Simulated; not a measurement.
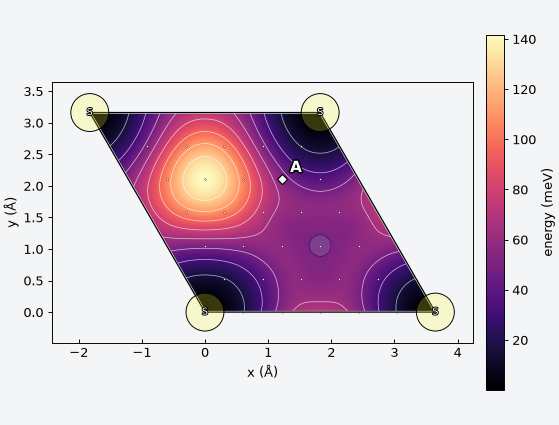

Ag on a two-dimensional sheet of ZrS₂ (1T type) (3 atoms of substrate and one adsorbate in a 1 × 1 cell). Ag is moved over the surface cell; relaxed at each place: the height of the adsorbate's atoms; substrate rigid; the origin of the map has the adsorbate above S3. Places are given modulo a cell vector. The map is drawn in real space over the plane of the surface. The grid has 6 × 6 points; 10 points were computed and 26 follow by symmetry. Energies are in meV, from the lowest grid point. With one adsorbate in each 1 × 1 cell, its nearest image is 3.6 Å away, so neighbouring adsorbates interact. These are results of DFT PBE+D3(BJ), scalar-relativistic, plane waves, PAW, not measurements. Settings: cutoff 420 eV, k-mesh 9×9×1, gaussian smearing 0.05 eV, spin-polarised.

Drawn: a smooth colour map with a few white contour lines, dots at the grid points, labelled circles for the atoms of the top layer and small ones for the second layer, the outline of one cell of the plane, the point A. Between grid points the surface is interpolated.

> Which way does the force act at A, and how strong is it?

A, at (4/6, 4/6) of the cell vectors, is not a stationary point. The computed force is 0.071 eV/Å in the plane, pointing up and right in the picture (components 0.058 and 0.041 eV/Å).

PAW datasets: the set soft_1.

Run time: the run behind this (4 atoms in its input) took 6.4 min (wall time) on one thread of AMD EPYC 9R45 (Zen 5). Launch command: `dft run input.yaml --threads 1 --pin off --max-ram 3072MiB --backend cpu --events-out ev --progress --plain --runs-dir out`. The host was shared, so the time is rough. The program was a development build.
